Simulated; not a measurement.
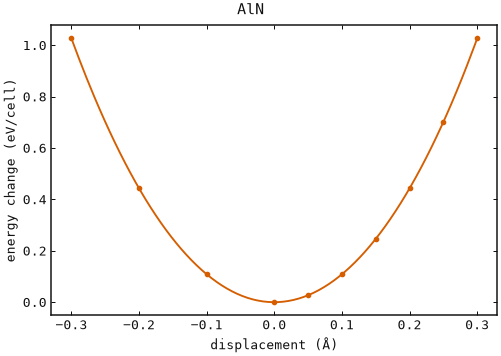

Computed with an electronic-structure code: one atom of a crystal moved along a line, all else fixed, by plane-wave density functional theory with PAW datasets, free energies less that of the undisturbed cell; scalar-relativistic. Level: r2SCAN, no spin polarisation.

```csv
setting,value
wave cutoff,500 eV
k mesh,6×6×6
occupations,Gaussian
smearing width,0.05 eV
k shift,"(0, 0, 0) (mesh steps)"
start,as given
moved atom,1
direction,"(0.7071, 0.7071, 0) (Cartesian unit vector)"
```

Starting cell:
```yaml
crystal:
  lattice:
    - [4.36799, 0.00000, 0.00000]
    - [0.00000, -4.36799, 0.00000]
    - [0.00000, 0.00000, -4.36799]
  atoms:
    - { symbol: Al, position: [0.00000, 0.50000, 0.50000] }
    - { symbol: Al, position: [0.50000, 0.00000, 0.50000] }
    - { symbol: Al, position: [0.50000, 0.50000, 0.00000] }
    - { symbol: Al, position: [0.00000, 0.00000, 0.00000] }
    - { symbol: N, position: [0.75000, 0.75000, 0.75000] }
    - { symbol: N, position: [0.25000, 0.25000, 0.75000] }
    - { symbol: N, position: [0.25000, 0.75000, 0.25000] }
    - { symbol: N, position: [0.75000, 0.25000, 0.25000] }
```

Figure. Energy change against displacement for AlN, space group F-43m (No. 216).

The points at displacement −0.2, 0.1 and 0.3 follow from computed ones by symmetry.

The energy rises on both sides of the starting structure, which is therefore the lowest of these points. The energy change is 1.03 eV/cell at displacement −0.30 Å and 1.03 eV/cell at 0.30 Å; the lowest computed point is at displacement 0.00 Å (0.00 eV/cell), in a single well. The harmonic force constant k (E = k x²/2 near the start) is 21.6 eV/Å².

Keep in mind: reference crystal is not relaxed.

Run times: 7 of the runs behind this (r2SCAN single point; inputs of 8 atoms) took 10 to 20 s of wall time each (median 15 s), on 1 to 2 threads of Intel Xeon at 2.5 GHz (Skylake/Cascade Lake) or virtual AMD Turin (Zen 5). Launch command of the longest: `dft run input.yaml --threads 1 --pin off --max-ram 2560MiB --backend cpu --events-out ev --progress --plain --runs-dir out`. The hosts were shared, and the program was a development build.
